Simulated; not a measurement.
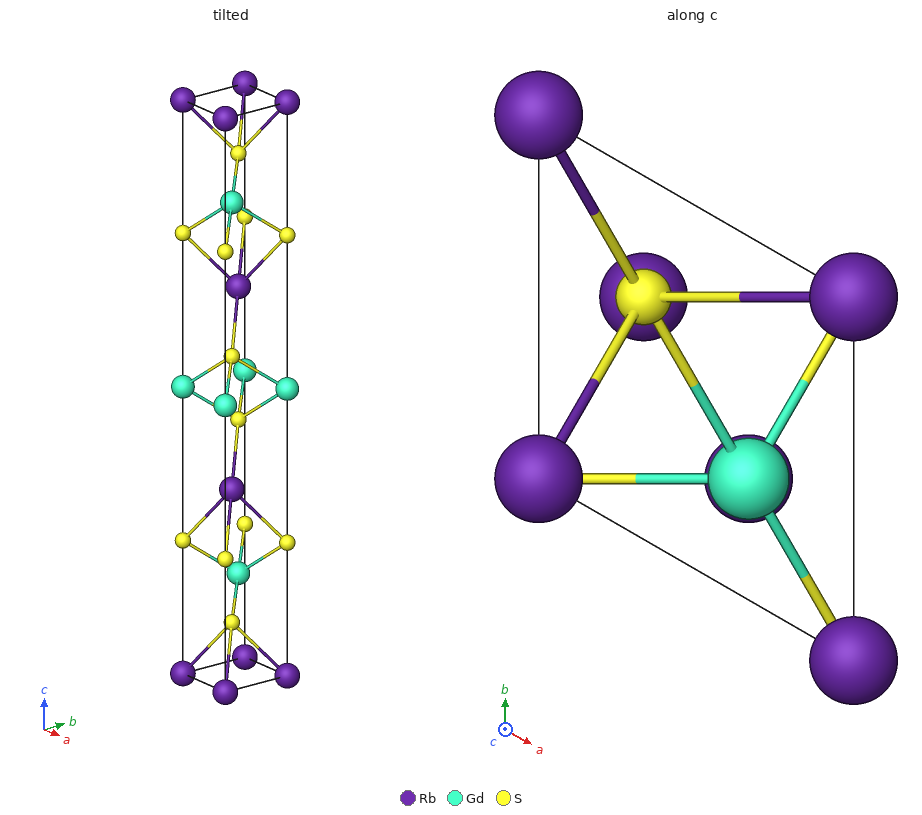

The image is a ball-and-stick drawing of a crystal, viewed slightly off an axis and along the c axis. The edges of the conventional unit cell are marked.

Size of the cell: a = 4.19 Å, b = 4.19 Å, c = 23.35 Å, α = 90.00°, β = 90.00°, γ = 120.00°.

Q: Which compound is drawn?

A: RbGdS2. The cell holds 3 Rb, 3 Gd, 6 S, counting shared atoms by their share.

Q: Which of the 230 space groups is it?

A: R-3m (No. 166), with Rb on 3a, Gd on 3b and S on 6c.

Q: Identify the structure type.

A: Α-NaFeO₂ type.

Its origin is a measured structure from the Crystallography Open Database. The cell was then strained or its atoms displaced on purpose. A calculation with the program used it as input.

Timing: the run behind this (4 atoms in its input) took 5.3 s of wall time on 2 threads of Intel Xeon 6975P-C (Granite Rapids), with a peak memory of 0.53 GiB. The host was shared, so the time is rough. The program was a development build.
